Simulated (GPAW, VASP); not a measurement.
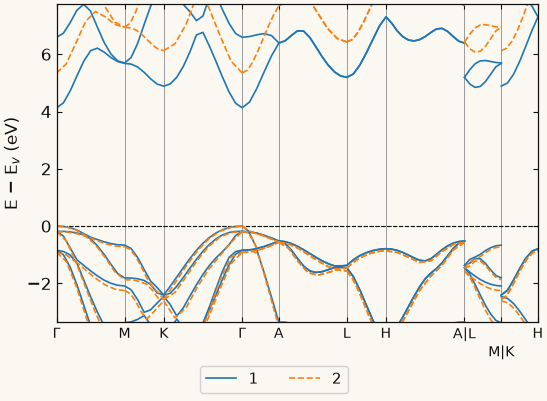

Band structures of wurtzite AlN, space group P6_3mc, 4 atoms in the cell (a = 3.113 Å, c = 4.981 Å (hexagonal axes)), by two methods on the same cell. Each is counted from its own valence-band top.

Q: Which curve is which? The methods: HSE03 (VASP), PBEint (GPAW).

A: 1 is PBEint (GPAW); 2 is HSE03 (VASP). PBEint (GPAW) gives a gap of 4.13 eV along the path and HSE03 (VASP) gives a gap of 5.35 eV along the path.

Settings. PBEint (GPAW): PAW data sets generated in the run's folder for this functional, no spin polarisation, no spin-orbit coupling, 7×7×4 k mesh, 800 eV cutoff, Fermi-Dirac smearing of 0.05 eV (GPAW 26.7.0). HSE03 (VASP): VASP PAW PBE potentials, release 64 (Al, N), no spin polarisation, no spin-orbit coupling, 6×6×4 k mesh, 520 eV cutoff, Gaussian smearing of 0.02 eV (VASP).

The two runs differ in program as well. HSE03 (VASP): the PAW data sets were made with another functional. LDA, GGA and most meta-GGA functionals understate gaps.

Wall times: PBEint band structure in GPAW, 56 s on one thread of Arm Neoverse V2. Each time covers all that its run computed. The hosts were shared, so the times are rough.
